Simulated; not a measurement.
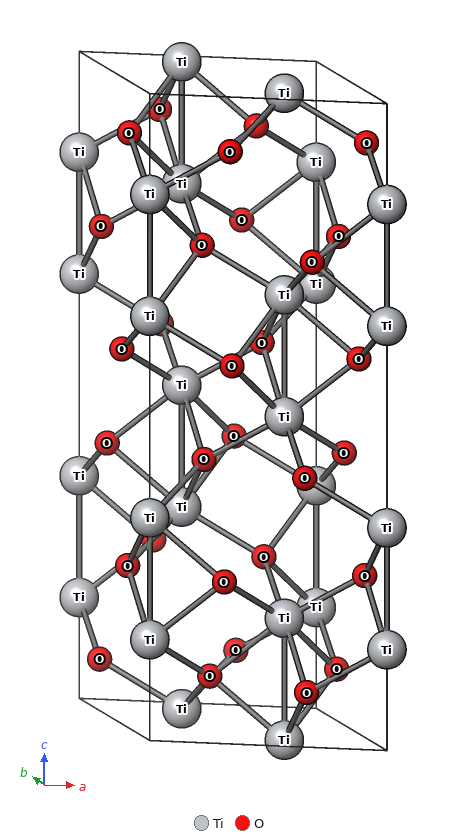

View slightly off an axis, drawn as a ball-and-stick model. The conventional unit cell is drawn as a box.

Bonds shown: O–Ti up to 2.54 Å, Ti–Ti up to 2.85 Å (cut-off distances).

The composition is Ti$_{2}$O$_{3}$.

**Identify the structure type.**

Corundum.

**What lies around Ti?**

Each Ti has six O and one Ti. Some metal-metal contacts may not be counted.

**Does the bonding give isolated units, chains, sheets or a framework?**

The bonds build a three-dimensional framework.

The model was built from a structure as deposited in the Crystallography Open Database. A relaxation with the program, DFT r2SCAN, scalar-relativistic, plane waves, PAW gave the geometry drawn.

Cost: the r2SCAN cell relaxation behind this (10 atoms in its input) took 1.7 min of wall time on 4 threads of Intel Xeon 6975P-C (Granite Rapids), with a peak memory of 1.4 GiB. The host was shared with other jobs. The program was a development build.
